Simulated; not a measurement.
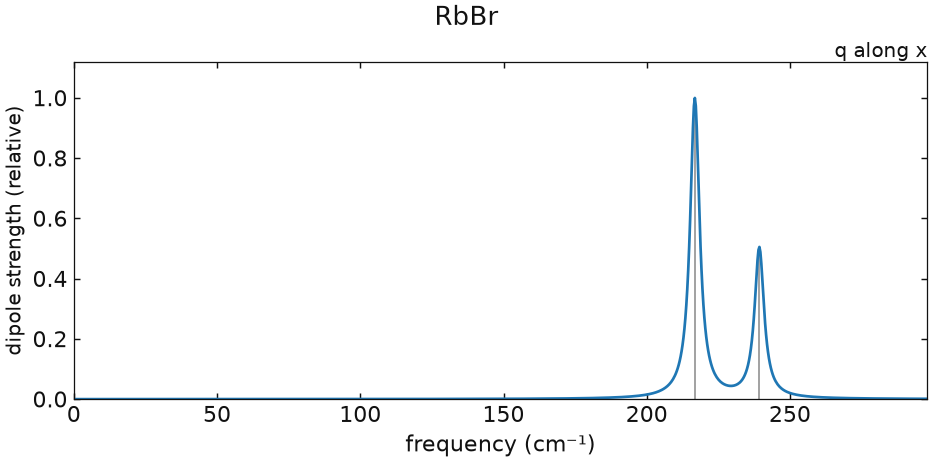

Method: optical phonons of an insulator on the approach to the zone centre along x, y and z with the field of polar modes, imaginary frequencies are negative; plane waves with PAW datasets. Level: LDA, no spin polarisation.

- wave cutoff: 420 eV
- k mesh: 6×6×6
- occupations: fixed
- pressure: 30 GPa

Starting cell:
```
Rb Br
1.0
     3.42420    0.00000    0.00000
     0.00000    3.42420    0.00000
     0.00000    0.00000    3.42420
Rb Br
1 1
Cartesian
  0.0000 0.0000 0.0000
  1.7121 1.7121 1.7121
```

Caption: Polar optical modes, transverse and longitudinal, approaching the zone centre along x for RbBr, space group Pm-3m (No. 221). Lines are broadened by Lorentzians of 4 cm⁻¹ full width; the spectrum is scaled to its strongest line.

The transverse (TO, twofold) lines lie at 216.8 and the longitudinal (LO) ones at 239.3 cm⁻¹, the same along x, y and z by the cubic symmetry.

Limits of the calculation: response not fully shown to be converged on the k mesh.

Cost: the LDA phonon run behind this took 6.8 s of wall time on one thread (processor not recorded). The program was a development build.
